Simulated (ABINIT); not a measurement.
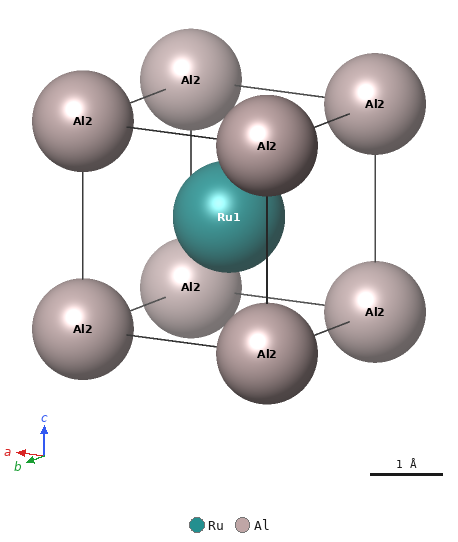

Figure 1. The input geometry (spheres-only view of the cell of the calculation, seen at an oblique angle; atoms are numbered from 1 in the order of the input). An atom can appear more than once, as a periodic image.

Geometry relaxation of AlRu (part 1 of 2)

AlRu (Pm-3m, 2 atoms in the cell), computed with Kohn-Sham DFT of a periodic cell, PBEsol, JTH PAW PBE v2.0, no spin polarisation (ABINIT 10.8.3).

The structure derives from an entry of the Crystallography Open Database.

What the program printed:
```
.Version 10.8.3 of ABINIT
 Symmetries : space group Pm -3 m (#221); Bravais cP (primitive cubic)
================================================================================
 Values of the parameters that define the memory need of the present run
     intxc =       0    ionmov =      22      iscf =      17    lmnmax =      18
     lnmax =       6     mgfft =      24  mpssoang =       3    mqgrid =    3001
     natom =       2  nloc_mem =       2    nspden =       1   nspinor =       1
    nsppol =       1      nsym =      48    n1xccc =       1    ntypat =       2
    occopt =       3   xclevel =       2
       mpw =         651          nfft =       13824          nkpt =          35
 PAW method is used; the additional fine FFT grid is defined by:
   mgfftf=        32    nfftf =     32768
================================================================================
================================================================================

--------------------------------------------------------------------------------
------------- Echo of variables that govern the present computation ------------
--------------------------------------------------------------------------------
 -outvars: echo values of preprocessed input variables --------
            acell      1.8897261259E+00  1.8897261259E+00  1.8897261259E+00 Bohr
              amu      1.01070000E+02  2.69815390E+01
          chkprim           0
      chksymtnons           0
          dilatmx      1.08000000E+00
             ecut      1.50000000E+01 Hartree
           ecutsm      5.00000000E-01 Hartree
           ionmov          22
              ixc     -116133
         kptrlatt        9    0    0      0    9    0      0    0    9
          kptrlen      5.08797421E+01
            natom           2
            nband          14
            ngfft          24      24      24
          ngfftdg          32      32      32
             nkpt          35
            nstep         100
             nsym          48
            ntime          60
           ntypat           2
           occopt           3
          optcell           2
        pawecutdg      3.00000000E+01 Hartree
         pawxcdev           0
           prtden           0
        prtebands           0
           prteig           0
            prtwf           0
            rprim      2.9916000000E+00  0.0000000000E+00  0.0000000000E+00
                       0.0000000000E+00  2.9916000000E+00  0.0000000000E+00
                       0.0000000000E+00  0.0000000000E+00  2.9916000000E+00
          spgroup         221
           tolmxf      1.00000000E-04
           tolsym      1.00000000E-06
           tolvrs      1.00000000E-09
           tsmear      1.83746611E-03 Hartree
            typat      1  2
           useylm           1
           xangst      1.4958000000E+00  1.4958000000E+00  1.4958000000E+00
                       0.0000000000E+00  0.0000000000E+00  0.0000000000E+00
            xcart      2.8266523391E+00  2.8266523391E+00  2.8266523391E+00
                       0.0000000000E+00  0.0000000000E+00  0.0000000000E+00
             xred      5.0000000000E-01  5.0000000000E-01  5.0000000000E-01
                       0.0000000000E+00  0.0000000000E+00  0.0000000000E+00
            znucl       44.00000   13.00000

================================================================================

 chkinp: Checking input parameters for consistency.

================================================================================
== DATASET  1 ==================================================================

--- !DatasetInfo
iteration_state: {dtset: 1, }
dimensions: {natom: 2, nkpt: 35, mband: 14, nsppol: 1, nspinor: 1, nspden: 1, mpw: 651, }
cutoff_energies: {ecut:  15.0, pawecutdg:  30.0, }
electrons: {nelect:   1.90000000E+01, charge:   0.00000000E+00, occopt:   3.00000000E+00, tsmear:   1.83746611E-03, }
meta: {optdriver: 0, ionmov: 22, optcell: 2, iscf: 17, paral_kgb: 0, }
...

 Real(R)+Recip(G) space primitive vectors, cartesian coordinates (Bohr,Bohr^-1):
 R(1)=  5.6533047  0.0000000  0.0000000  G(1)=  0.1768877  0.0000000  0.0000000
 R(2)=  0.0000000  5.6533047  0.0000000  G(2)=  0.0000000  0.1768877  0.0000000
 R(3)=  0.0000000  0.0000000  5.6533047  G(3)=  0.0000000  0.0000000  0.1768877
 Unit cell volume ucvol=  1.8067879E+02 bohr^3
 Angles (23,13,12)=  9.00000000E+01  9.00000000E+01  9.00000000E+01 degrees

 Coarse grid specifications (used for wave-functions):

 getcut: wavevector=  0.0000  0.0000  0.0000  ngfft=  24  24  24
         ecut(hartree)=     17.496   => boxcut(ratio)=   2.25463

 getcut : COMMENT -
  Note that boxcut > 2.2 ; recall that boxcut=Gcut(box)/Gcut(sphere) = 2
  is sufficient for exact treatment of convolution.
  Such a large boxcut is a waste : you could raise ecut
  e.g. ecut=   22.234505 Hartrees makes boxcut=2

 Fine grid specifications (used for densities):

 getcut: wavevector=  0.0000  0.0000  0.0000  ngfft=  32  32  32
         ecut(hartree)=     34.992   => boxcut(ratio)=   2.12568

--- Pseudopotential description ------------------------------------------------
- pspini: atom type   1  psp file is ./Ru.GGA_PBE-JTH.xml
 Pseudopotential format is: paw10
 basis_size (lnmax)=  6 (lmn_size= 18), orbitals=   0   0   1   1   2   2
 Spheres core radius: rc_sph= 2.21046734
 Shapefunction is SIN type: shapef(r)=[sin(pi*r/rshp)/(pi*r/rshp)]**2
 Radius for shape functions =  2.00219127
 Compensation charge density is not taken into account in XC energy/potential

- pspini: atom type   2  psp file is ./Al.GGA_PBE-JTH.xml
 Pseudopotential format is: paw10
 basis_size (lnmax)=  4 (lmn_size=  8), orbitals=   0   0   1   1
 Spheres core radius: rc_sph= 1.90363307
 Shapefunction is SIN type: shapef(r)=[sin(pi*r/rshp)/(pi*r/rshp)]**2
 Radius for shape functions =  1.60786206
 Compensation charge density is not taken into account in XC energy/potential

   5.41631647E+02                                ecore*ucvol(ha*bohr**3)
--------------------------------------------------------------------------------

================================================================================

=== [ionmov=22] Limited-memory Broyden-Fletcher-Goldfarb-Shanno method
================================================================================

--- Iteration: ( 1/60) Internal Cycle: (1/1)
--------------------------------------------------------------------------------

---SELF-CONSISTENT-FIELD CONVERGENCE--------------------------------------------

--- !BeginCycle
iteration_state: {dtset: 1, itime: 1, icycle: 1, }
solver: {iscf: 17, nstep: 100, nline: 4, wfoptalg: 10, }
tolerances: {tolvrs: 1.00E-09, }
...

     iter   Etot(hartree)      deltaE(h)  residm     nres2
 ETOT  1  -97.222019336145    -9.722E+01 2.390E+00 6.677E+00
 ETOT  2  -97.846685203832    -6.247E-01 7.086E-02 2.503E+00
 ETOT  3  -97.835755170615     1.093E-02 4.712E-02 4.130E-01
 ETOT  4  -97.834854513822     9.007E-04 2.731E-02 5.246E-02
 ETOT  5  -97.834575238784     2.793E-04 3.138E-03 1.210E-03
 ETOT  6  -97.834571969879     3.269E-06 1.558E-03 1.239E-04
 ETOT  7  -97.834571640831     3.290E-07 8.014E-04 2.270E-06
 ETOT  8  -97.834571632430     8.401E-09 5.915E-04 3.454E-07
 ETOT  9  -97.834571631463     9.673E-10 5.791E-04 4.011E-09
 ETOT 10  -97.834571631499    -3.651E-11 2.497E-04 6.560E-11

 At SCF step   10       nres2   =  6.56E-11 < tolvrs=  1.00E-09 =>converged.

 Cartesian components of stress tensor (hartree/bohr^3)
  sigma(1 1)=  8.74483911E-05  sigma(3 2)=  0.00000000E+00
  sigma(2 2)=  8.74483911E-05  sigma(3 1)=  0.00000000E+00
  sigma(3 3)=  8.74483911E-05  sigma(2 1)=  0.00000000E+00

--- !ResultsGS
iteration_state: {dtset: 1, itime: 1, icycle: 1, }
comment   : Summary of ground state results
lattice_vectors:
- [  5.6533047,   0.0000000,   0.0000000, ]
- [  0.0000000,   5.6533047,   0.0000000, ]
- [  0.0000000,   0.0000000,   5.6533047, ]
lattice_lengths: [   5.65330,    5.65330,    5.65330, ]
lattice_angles: [ 90.000,  90.000,  90.000, ] # degrees, (23, 13, 12)
lattice_volume:   1.8067879E+02
convergence: {deltae: -3.651E-11, res2:  6.560E-11, residm:  2.497E-04, diffor: null, }
etotal    :  -9.78345716E+01
entropy   :   0.00000000E+00
fermie    :   4.35179507E-01
cartesian_stress_tensor: # hartree/bohr^3
- [  8.74483911E-05,   0.00000000E+00,   0.00000000E+00, ]
- [  0.00000000E+00,   8.74483911E-05,   0.00000000E+00, ]
- [  0.00000000E+00,   0.00000000E+00,   8.74483911E-05, ]
pressure_GPa:  -2.5728E+00
xred      :
- [  5.0000E-01,   5.0000E-01,   5.0000E-01, Ru]
- [  0.0000E+00,   0.0000E+00,   0.0000E+00, Al]
cartesian_forces: # hartree/bohr
- [ -0.00000000E+00,  -0.00000000E+00,  -0.00000000E+00, ]
- [ -0.00000000E+00,  -0.00000000E+00,  -0.00000000E+00, ]
force_length_stats: {min:   0.00000000E+00, max:   0.00000000E+00, mean:   0.00000000E+00, }
...

 Integrated electronic density in atomic spheres:
 ------------------------------------------------
 Atom  Sphere_radius  Integrated_density
    1        2.21047         13.80603687
    2        1.90363          0.82153537

---OUTPUT-----------------------------------------------------------------------

 Cartesian coordinates (xcart) [bohr]
  2.82665233913286E+00  2.82665233913286E+00  2.82665233913286E+00
  0.00000000000000E+00  0.00000000000000E+00  0.00000000000000E+00
 Reduced coordinates (xred)
  5.00000000000000E-01  5.00000000000000E-01  5.00000000000000E-01
  0.00000000000000E+00  0.00000000000000E+00  0.00000000000000E+00
 Cartesian forces (fcart) [Ha/bohr]; max,rms= 0.00000E+00 0.00000E+00 (free atoms)
 -0.00000000000000E+00 -0.00000000000000E+00 -0.00000000000000E+00
 -0.00000000000000E+00 -0.00000000000000E+00 -0.00000000000000E+00
 Gradient of E wrt nuclear positions in reduced coordinates (gred)
  0.00000000000000E+00  0.00000000000000E+00  0.00000000000000E+00
  0.00000000000000E+00  0.00000000000000E+00  0.00000000000000E+00
 Scale of Primitive Cell (acell) [bohr]
  1.88972612590778E+00  1.88972612590778E+00  1.88972612590778E+00
 Real space primitive translations (rprimd) [bohr]
  5.65330467826572E+00  0.00000000000000E+00  0.00000000000000E+00
  0.00000000000000E+00  5.65330467826572E+00  0.00000000000000E+00
  0.00000000000000E+00  0.00000000000000E+00  5.65330467826572E+00
 Unitary Cell Volume (ucvol) [Bohr^3]=  1.80678790921131E+02
 Angles (23,13,12)= [degrees]
  9.00000000000000E+01  9.00000000000000E+01  9.00000000000000E+01
 Lengths [Bohr]
  5.65330467826572E+00  5.65330467826572E+00  5.65330467826572E+00
 Stress tensor in cartesian coordinates (strten) [Ha/bohr^3]
  8.74483911453248E-05  0.00000000000000E+00  0.00000000000000E+00
  0.00000000000000E+00  8.74483911453179E-05  0.00000000000000E+00
  0.00000000000000E+00  0.00000000000000E+00  8.74483911453214E-05
 Total energy (etotal) [Ha]= -9.78345716314991E+01

--- Iteration: ( 2/60) Internal Cycle: (1/1)
--------------------------------------------------------------------------------

---SELF-CONSISTENT-FIELD CONVERGENCE--------------------------------------------

--- !BeginCycle
iteration_state: {dtset: 1, itime: 2, icycle: 1, }
solver: {iscf: 17, nstep: 100, nline: 4, wfoptalg: 10, }
tolerances: {tolvrs: 1.00E-09, }
...

     iter   Etot(hartree)      deltaE(h)  residm     nres2
 ETOT  1  -97.836714560277    -9.784E+01 4.953E-02 4.961E-01
 ETOT  2  -97.836667961950     4.660E-05 3.890E-02 5.160E-01
 ETOT  3  -97.834601816188     2.066E-03 7.111E-04 1.935E-03
 ETOT  4  -97.834658878061    -5.706E-05 1.085E-04 8.707E-04
 ETOT  5  -97.834656044644     2.833E-06 8.395E-05 2.712E-05
 ETOT  6  -97.834655954266     9.038E-08 1.135E-04 7.225E-07
 ETOT  7  -97.834655959963    -5.697E-09 4.846E-05 2.609E-07
 ETOT  8  -97.834655959144     8.191E-10 6.699E-05 1.899E-08
 ETOT  9  -97.834655959096     4.746E-11 2.931E-05 3.129E-10

 At SCF step    9       nres2   =  3.13E-10 < tolvrs=  1.00E-09 =>converged.

 Cartesian components of stress tensor (hartree/bohr^3)
  sigma(1 1)=  3.12033379E-05  sigma(3 2)=  0.00000000E+00
  sigma(2 2)=  3.12033379E-05  sigma(3 1)=  0.00000000E+00
  sigma(3 3)=  3.12033379E-05  sigma(2 1)=  0.00000000E+00

--- !ResultsGS
iteration_state: {dtset: 1, itime: 2, icycle: 1, }
comment   : Summary of ground state results
lattice_vectors:
- [  5.6384735,   0.0000000,   0.0000000, ]
- [  0.0000000,   5.6384735,   0.0000000, ]
- [  0.0000000,   0.0000000,   5.6384735, ]
lattice_lengths: [   5.63847,    5.63847,    5.63847, ]
lattice_angles: [ 90.000,  90.000,  90.000, ] # degrees, (23, 13, 12)
lattice_volume:   1.7926051E+02
convergence: {deltae:  4.746E-11, res2:  3.129E-10, residm:  2.931E-05, diffor: null, }
etotal    :  -9.78346560E+01
entropy   :   0.00000000E+00
fermie    :   4.39634905E-01
cartesian_stress_tensor: # hartree/bohr^3
- [  3.12033379E-05,   0.00000000E+00,   0.00000000E+00, ]
- [  0.00000000E+00,   3.12033379E-05,   0.00000000E+00, ]
- [  0.00000000E+00,   0.00000000E+00,   3.12033379E-05, ]
pressure_GPa:  -9.1803E-01
xred      :
- [  5.0000E-01,   5.0000E-01,   5.0000E-01, Ru]
- [  0.0000E+00,   0.0000E+00,   0.0000E+00, Al]
cartesian_forces: # hartree/bohr
- [ -0.00000000E+00,  -0.00000000E+00,  -0.00000000E+00, ]
- [ -0.00000000E+00,  -0.00000000E+00,  -0.00000000E+00, ]
force_length_stats: {min:   0.00000000E+00, max:   0.00000000E+00, mean:   0.00000000E+00, }
...

 Integrated electronic density in atomic spheres:
 ------------------------------------------------
 Atom  Sphere_radius  Integrated_density
    1        2.21047         13.81667257
    2        1.90363          0.81947550

---OUTPUT-----------------------------------------------------------------------
```

Command: `abinit run.abi > log 2>&1`.
